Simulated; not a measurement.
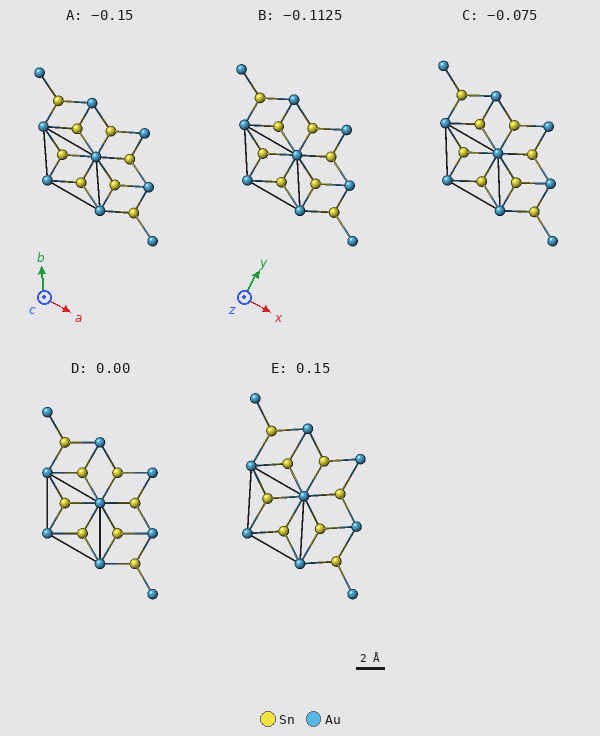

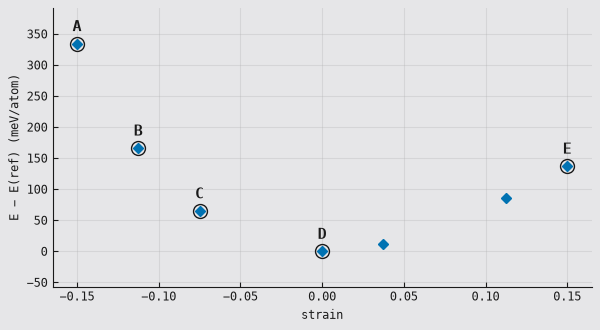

Energy scan for crystalline SnAu (P6_3/mmc), in which the cell is strained along y alone, with the atoms kept at their fractional coordinates. x, y and z are the Cartesian axes of the input. The lettered frames are marked on the plot. The picture is a ball-and-stick view of the cell of the calculation, repeated 2 × 2 × 1 with one cell outlined, seen along the c axis.

Theory: DFT PBEsol, scalar-relativistic, plane waves, PAW. (plane-wave cutoff 420 eV; k-point mesh 12 × 12 × 10; occupations gaussian; smearing width 0.15 eV; no spin polarisation). Energies (free energies at the smearing named) are counted from the relaxed crystal.

Describe the profile.

Answer. The lowest computed point lies at the strain 0.00 (0 meV/atom). The distortion takes the space group from P6_3/mmc to Cmcm. At the strain −0.15 the cell of the drawing goes b 4.335 → 3.858 Å, γ 120.0° → 124.2°.

The computed points:

```csv
strain,E − E(ref) (meV/atom)
−0.1500,334
−0.1125,166
−0.0750,65
0.0000,0
0.0375,12
0.1125,86
0.1500,137
```

Time and hardware: 7 of the runs behind this (PBEsol single point; inputs of 4 atoms) needed 21 to 55 s of wall time each (median 33 s), on one thread of Arm Neoverse V2. Launch command: `dft run input.yaml --threads 1 --pin off --max-ram 2560MiB --backend cpu --events-out ev --progress --plain --runs-dir out`. The hosts were shared, and the program was a development build.
